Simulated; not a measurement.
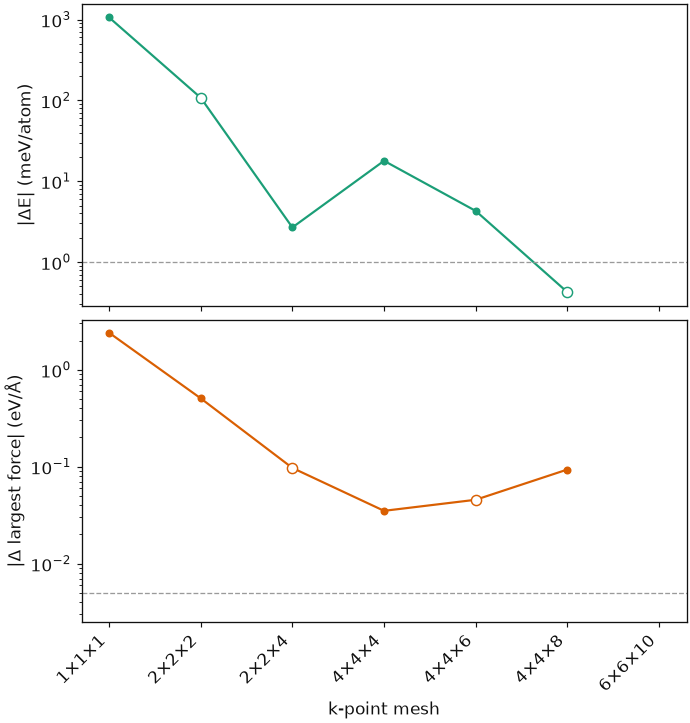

Convergence test: the k-point mesh is varied and all else is held.
- system: TaO2 (P1, 6 atoms in the cell)
- method: unnamed code, DFT PBEsol, scalar-relativistic, plane waves, PAW; cutoff 420 eV, Gaussian smearing of 0.1 eV
ΔE is the free energy less its value at the densest setting, 6×6×10.
Dashed lines or grey bands mark the tolerance: 1 meV/atom and 0.005 eV/Å.
On logarithmic panels, open markers lie below the reference value and filled ones above.
The atoms sit off their equilibrium sites.

Question: What is enough for the free energy to 1 meV/atom?

Answer: The free energy is within 1 meV/atom of the densest setting's value from 4×4×8 on. It is off by 1100 meV/atom at 1×1×1, 2.7 meV/atom at 2×2×4 and 4.3 meV/atom at 4×4×6. The system is metallic at this level, and the Fermi surface makes the k-point sum converge slowly and unevenly.

Question: And the largest force, to 0.005 eV/Å?

Answer: The largest force at the last setting but one, 4×4×8, is still more than 0.005 eV/Å from the densest setting's value, so the scan doesn't show it converged. It is off by 2.4 eV/Å at 1×1×1, 0.035 eV/Å at 4×4×4 and 0.093 eV/Å at 4×4×8.

Time and hardware: 7 timed runs behind this (PBEsol single point; inputs of 6 atoms) needed 1.4 to 33 s of wall time each (median 6.8 s), on one thread of virtual AMD Turin (Zen 5). Launch command: `dft run input.yaml --threads 1 --pin off --max-ram 2560MiB --backend cpu --events-out ev --progress --plain --runs-dir out`. The hosts were shared with other jobs. The program was a development build.
